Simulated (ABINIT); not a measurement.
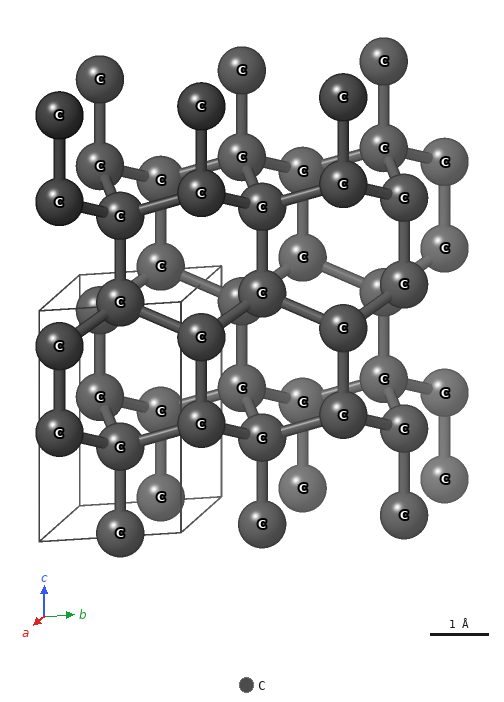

Figure 1. The structure (ball-and-stick view of the cell of the calculation, repeated 2 × 3 × 2, seen slightly off an axis). An atom can appear more than once, as a periodic image. Near neighbours in the periodic cell (some may lie outside the picture): C has 4 C at 1.54 Å.

**Run report: C, Bethe–Salpeter calculation (part 1 of 2)**

C (P6₃/mmc, 4 atoms in the cell), computed with Kohn-Sham DFT of a periodic cell, LDA, PseudoDojo NC SR LDA v0.4.1 standard, BSE, no spin polarisation (ABINIT 10.8.3).

The structure derives from an entry of the Crystallography Open Database.

**What the program printed**
```
.Version 10.8.3 of ABINIT
 DATASET    1 : space group P6_3/m m c (#194); Bravais hP (primitive hexag.)
================================================================================
 Values of the parameters that define the memory need for DATASET  1.
     intxc =       0    ionmov =       0      iscf =       7    lmnmax =       4
     lnmax =       4     mgfft =      40  mpssoang =       2    mqgrid =    3001
     natom =       4  nloc_mem =       1    nspden =       1   nspinor =       1
    nsppol =       1      nsym =      24    n1xccc =    2501    ntypat =       1
    occopt =       1   xclevel =       1
       mpw =        1288          nfft =       23040          nkpt =          24
================================================================================
================================================================================

 DATASET    2 : space group P6_3/m m c (#194); Bravais hP (primitive hexag.)
================================================================================
 Values of the parameters that define the memory need for DATASET  2.
     intxc =       0    ionmov =       0      iscf =      -2    lmnmax =       4
     lnmax =       4     mgfft =      40  mpssoang =       2    mqgrid =    3001
     natom =       4  nloc_mem =       1    nspden =       1   nspinor =       1
    nsppol =       1      nsym =      24    n1xccc =    2501    ntypat =       1
    occopt =       1   xclevel =       1
       mpw =        1285          nfft =       23040          nkpt =         196
================================================================================
================================================================================

 DATASET    3 : space group P6_3/m m c (#194); Bravais hP (primitive hexag.)
================================================================================
 Values of the parameters that define the memory need for DATASET  3.
     intxc =       0    ionmov =       0      iscf =       7    lmnmax =       4
     lnmax =       4     mgfft =      36  mpssoang =       2    mqgrid =    3001
     natom =       4  nloc_mem =       1    nspden =       1   nspinor =       1
    nsppol =       1      nsym =      24    n1xccc =    2501    ntypat =       1
    occopt =       1   xclevel =       1
       mpw =         931          nfft =       20736          nkpt =         196
================================================================================
================================================================================

--------------------------------------------------------------------------------
------------- Echo of variables that govern the present computation ------------
--------------------------------------------------------------------------------
 -outvars: echo values of preprocessed input variables --------
            acell      4.7660782589E+00  4.7660782589E+00  7.7830260169E+00 Bohr
              amu      1.20110000E+01
  bs_coulomb_term1         11
  bs_coulomb_term2         11
  bs_coulomb_term3         21
     bs_freq_mesh1     0.00000000E+00  0.00000000E+00  3.67493222E-04 Hartree
     bs_freq_mesh2     0.00000000E+00  0.00000000E+00  3.67493222E-04 Hartree
     bs_freq_mesh3     0.00000000E+00  4.40991866E-01  1.83746611E-03 Hartree
 bs_haydock_niter1        100
 bs_haydock_niter2        100
 bs_haydock_niter3        200
        bs_loband1          0
        bs_loband2          0
        bs_loband3          5
      chksymbreak           0
           diemac      6.00000000E+00
             ecut1     3.10000000E+01 Hartree
             ecut2     3.10000000E+01 Hartree
             ecut3     2.50000000E+01 Hartree
          ecuteps1     0.00000000E+00 Hartree
          ecuteps2     0.00000000E+00 Hartree
          ecuteps3     2.00000000E+00 Hartree
          ecutwfn1     0.00000000E+00 Hartree
          ecutwfn2     0.00000000E+00 Hartree
          ecutwfn3     2.50000000E+01 Hartree
           getden1          0
           getden2          1
           getden3          1
           getwfk1          0
           getwfk2          0
           getwfk3          2
             iscf1          7
             iscf2         -2
             iscf3          7
              ixc           7
           jdtset        1    2    3
                       outvar_i_n : Printing only first  50 k-points.
         kptrlatt        7    0    0      0    7    0      0    0    4
          kptrlen      3.11321041E+01
       mdf_epsinf1     0.00000000E+00
       mdf_epsinf2     0.00000000E+00
       mdf_epsinf3     5.67000000E+00
            natom           4
            nband1          8
            nband2         17
            nband3         11
           nbdbuf1          0
           nbdbuf2          4
           nbdbuf3          0
           ndtset           3
            ngfft1         24      24      40
            ngfft2         24      24      40
            ngfft3         24      24      36
             nkpt1         24
             nkpt2        196
             nkpt3        196
           npweps1          0
           npweps2          0
           npweps3         23
            nstep1         80
            nstep2        120
            nstep3         80
             nsym          24
           ntypat           1
        optdriver1          0
        optdriver2          0
        optdriver3         99
           prtden1          1
           prtden2          0
           prtden3          1
        prtebands           0
           prteig           0
            prtwf1          0
            prtwf2          1
            prtwf3          1
            rprim      1.0000000000E+00  0.0000000000E+00  0.0000000000E+00
                      -5.0000000000E-01  8.6602540380E-01  0.0000000000E+00
                       0.0000000000E+00  0.0000000000E+00  1.0000000000E+00
           shiftk1     0.00000000E+00  0.00000000E+00  0.00000000E+00
           shiftk2     1.10000000E-01  2.10000000E-01  3.10000000E-01
           shiftk3     1.10000000E-01  2.10000000E-01  3.10000000E-01
          spgroup         194
           tolvrs1     1.00000000E-12
           tolvrs2     0.00000000E+00
           tolvrs3     0.00000000E+00
           tolwfr1     0.00000000E+00
           tolwfr2     1.00000000E-12
           tolwfr3     0.00000000E+00
            typat      1  1  1  1
                       outvars : Printing only first  50 k-points.
           xangst      1.2610499991E+00  7.2806755648E-01  3.8611874974E+00
                      -4.6668224808E-17  1.4561351130E+00  1.8018874988E+00
                       1.2610499991E+00  7.2806755648E-01  2.3167124984E+00
                      -4.6668224808E-17  1.4561351130E+00  2.5741249983E-01
            xcart      2.3830391295E+00  1.3758482829E+00  7.2965868908E+00
                      -8.8190163670E-17  2.7516965658E+00  3.4050738824E+00
                       2.3830391295E+00  1.3758482829E+00  4.3779521345E+00
                      -8.8190163670E-17  2.7516965658E+00  4.8643912606E-01
             xred      6.6666666667E-01  3.3333333333E-01  9.3750000000E-01
                       3.3333333333E-01  6.6666666667E-01  4.3750000000E-01
                       6.6666666667E-01  3.3333333333E-01  5.6250000000E-01
                       3.3333333333E-01  6.6666666667E-01  6.2500000000E-02
             zcut1     3.67493260E-03 Hartree
             zcut2     3.67493260E-03 Hartree
             zcut3     5.51239833E-03 Hartree
            znucl        6.00000

================================================================================

 chkinp: Checking input parameters for consistency, jdtset=   1.

 chkinp: Checking input parameters for consistency, jdtset=   2.

 chkinp: Checking input parameters for consistency, jdtset=   3.

================================================================================
== DATASET  1 ==================================================================

--- !DatasetInfo
iteration_state: {dtset: 1, }
dimensions: {natom: 4, nkpt: 24, mband: 8, nsppol: 1, nspinor: 1, nspden: 1, mpw: 1288, }
cutoff_energies: {ecut:  31.0, pawecutdg:  -1.0, }
electrons: {nelect:   1.60000000E+01, charge:   0.00000000E+00, occopt:   1.00000000E+00, tsmear:   1.00000000E-02, }
meta: {optdriver: 0, ionmov: 0, optcell: 0, iscf: 7, paral_kgb: 0, }
...

 Exchange-correlation functional for the present dataset will be:
  LDA: Perdew-Wang 92 LSD fit to Ceperley-Alder data - ixc=7
  J.P.Perdew and Y.Wang, PRB 45, 13244 (1992)

 Real(R)+Recip(G) space primitive vectors, cartesian coordinates (Bohr,Bohr^-1):
 R(1)=  4.7660783  0.0000000  0.0000000  G(1)=  0.2098161  0.1211374  0.0000000
 R(2)= -2.3830391  4.1275448  0.0000000  G(2)=  0.0000000  0.2422748  0.0000000
 R(3)=  0.0000000  0.0000000  7.7830260  G(3)=  0.0000000  0.0000000  0.1284847
 Unit cell volume ucvol=  1.5310926E+02 bohr^3
 Angles (23,13,12)=  9.00000000E+01  9.00000000E+01  1.20000000E+02 degrees

 getcut: wavevector=  0.0000  0.0000  0.0000  ngfft=  24  24  40
         ecut(hartree)=     31.000   => boxcut(ratio)=   2.00911

--- Pseudopotential description ------------------------------------------------
- pspini: atom type   1  psp file is ./C.upf
   6.00000   4.00000  180309                  znucl, zion, pspdat
12 -1012 1 -1 1234                            pspcod,pspxc,lmax,lloc,mmax
     nproj     2     2

   2.78465922E+02                                ecore*ucvol(ha*bohr**3)
--------------------------------------------------------------------------------

================================================================================

--- !BeginCycle
iteration_state: {dtset: 1, }
solver: {iscf: 7, nstep: 80, nline: 4, wfoptalg: 0, }
tolerances: {tolvrs: 1.00E-12, }
...

     iter   Etot(hartree)      deltaE(h)  residm     vres2
 ETOT  1  -24.071541063541    -2.407E+01 1.135E-01 6.379E+01
 ETOT  2  -24.117819596415    -4.628E-02 1.464E-03 4.573E-01
 ETOT  3  -24.117995317363    -1.757E-04 4.990E-05 6.281E-03
 ETOT  4  -24.117996834226    -1.517E-06 3.981E-07 1.111E-05
 ETOT  5  -24.117996850075    -1.585E-08 1.784E-08 2.479E-08
 ETOT  6  -24.117996850552    -4.764E-10 4.934E-10 1.962E-10
 ETOT  7  -24.117996850568    -1.679E-11 5.030E-11 1.999E-12
 ETOT  8  -24.117996850569    -7.496E-13 1.340E-12 9.598E-15

 At SCF step    8       vres2   =  9.60E-15 < tolvrs=  1.00E-12 =>converged.

 Cartesian components of stress tensor (hartree/bohr^3)
  sigma(1 1)=  8.30284128E-04  sigma(3 2)=  0.00000000E+00
  sigma(2 2)=  8.30284127E-04  sigma(3 1)=  0.00000000E+00
  sigma(3 3)= -2.36672734E-05  sigma(2 1)=  0.00000000E+00

--- !ResultsGS
iteration_state: {dtset: 1, }
comment   : Summary of ground state results
lattice_vectors:
- [  4.7660783,   0.0000000,   0.0000000, ]
- [ -2.3830391,   4.1275448,   0.0000000, ]
- [  0.0000000,   0.0000000,   7.7830260, ]
lattice_lengths: [   4.76608,    4.76608,    7.78303, ]
lattice_angles: [ 90.000,  90.000, 120.000, ] # degrees, (23, 13, 12)
lattice_volume:   1.5310926E+02
convergence: {deltae: -7.496E-13, res2:  9.598E-15, residm:  1.340E-12, diffor: null, }
etotal    :  -2.41179969E+01
entropy   :   0.00000000E+00
fermie    :   3.80028940E-01
cartesian_stress_tensor: # hartree/bohr^3
- [  8.30284128E-04,   0.00000000E+00,   0.00000000E+00, ]
- [  0.00000000E+00,   8.30284127E-04,   0.00000000E+00, ]
- [  0.00000000E+00,   0.00000000E+00,  -2.36672734E-05, ]
pressure_GPa:  -1.6053E+01
xred      :
- [  6.6667E-01,   3.3333E-01,   9.3750E-01,  C]
- [  3.3333E-01,   6.6667E-01,   4.3750E-01,  C]
- [  6.6667E-01,   3.3333E-01,   5.6250E-01,  C]
- [  3.3333E-01,   6.6667E-01,   6.2500E-02,  C]
cartesian_forces: # hartree/bohr
- [  1.12992069E-28,   1.95708005E-28,  -7.11326867E-04, ]
- [ -1.12992069E-28,  -6.52360016E-29,  -7.11326867E-04, ]
- [ -0.00000000E+00,  -5.60519386E-45,   7.11326867E-04, ]
- [ -0.00000000E+00,  -1.30472003E-28,   7.11326867E-04, ]
force_length_stats: {min:   7.11326867E-04, max:   7.11326867E-04, mean:   7.11326867E-04, }
...

 Integrated electronic density in atomic spheres:
 ------------------------------------------------
 Atom  Sphere_radius  Integrated_density
    1        2.00000          4.64972023
    2        2.00000          4.64972023
    3        2.00000          4.64972023
    4        2.00000          4.64972023
================================================================================

 ----iterations are completed or convergence reached----

 Mean square residual over all n,k,spin=   20.219E-15; max=  13.401E-13
 reduced coordinates (array xred) for    4 atoms
       0.666666666667      0.333333333333      0.937500000000
       0.333333333333      0.666666666667      0.437500000000
       0.666666666667      0.333333333333      0.562500000000
       0.333333333333      0.666666666667      0.062500000000
 rms dE/dt=  3.1964E-03; max dE/dt=  5.5363E-03; dE/dt below (all hartree)
    1      -0.000000000000     -0.000000000000      0.005536275512
    2       0.000000000000      0.000000000000      0.005536275512
    3       0.000000000000      0.000000000000     -0.005536275512
    4       0.000000000000      0.000000000000     -0.005536275512

 cartesian coordinates (angstrom) at end:
    1      1.26104999913955     0.72806755647788     3.86118749738861
    2     -0.00000000000000     1.45613511295576     1.80188749878135
    3      1.26104999913955     0.72806755647788     2.31671249843317
    4     -0.00000000000000     1.45613511295576     0.25741249982591

 cartesian forces (hartree/bohr) at end:
    1      0.00000000000000     0.00000000000000    -0.00071132686690
    2     -0.00000000000000    -0.00000000000000    -0.00071132686690
    3     -0.00000000000000    -0.00000000000000     0.00071132686690
    4     -0.00000000000000    -0.00000000000000     0.00071132686690
 frms,max,avg= 4.1068476E-04 7.1132687E-04   0.000E+00  0.000E+00  0.000E+00 h/b
```

The command was `abinit run.abi > log 2>&1`.
